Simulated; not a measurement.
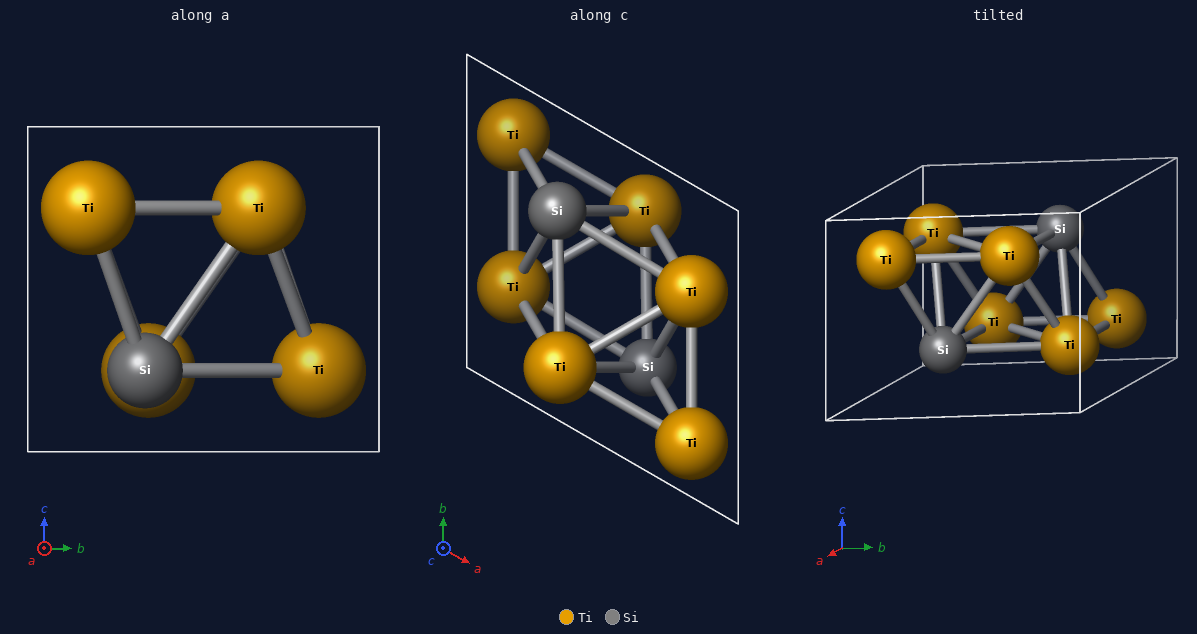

The crystal in a ball-and-stick representation, seen along the a axis, along the c axis and slightly off an axis. The parallelepiped is the conventional unit cell.

It has the composition Ti₃Si. Space group P6_3/mmc (No. 194), lattice primitive hexagonal. Counting shared atoms by their share gives 6 Ti, 2 Si, or 8 atoms. Ti bonds to eight Ti and four Si in a distorted anticuboctahedral arrangement. About every Si there are twelve Ti in an anticuboctahedral arrangement. The bonds build a three-dimensional framework.

The structure was taken from a structure listed in the Materials Project. It was relaxed at fixed volume with the program, DFT r2SCAN, scalar-relativistic, plane waves, PAW.

At this level of theory the run's own cell isn't at rest (compressed, at 16 GPa), so its distances can differ from those at equilibrium, the more so the softer the solid.

Cost: the r2SCAN fixed-volume relaxation behind this (8 atoms in its input) took 24 s of wall time on 2 threads of AMD EPYC 7R43 (Zen 3), with a peak memory of 0.79 GiB. The host was shared, so the time is rough. The program was a development build.
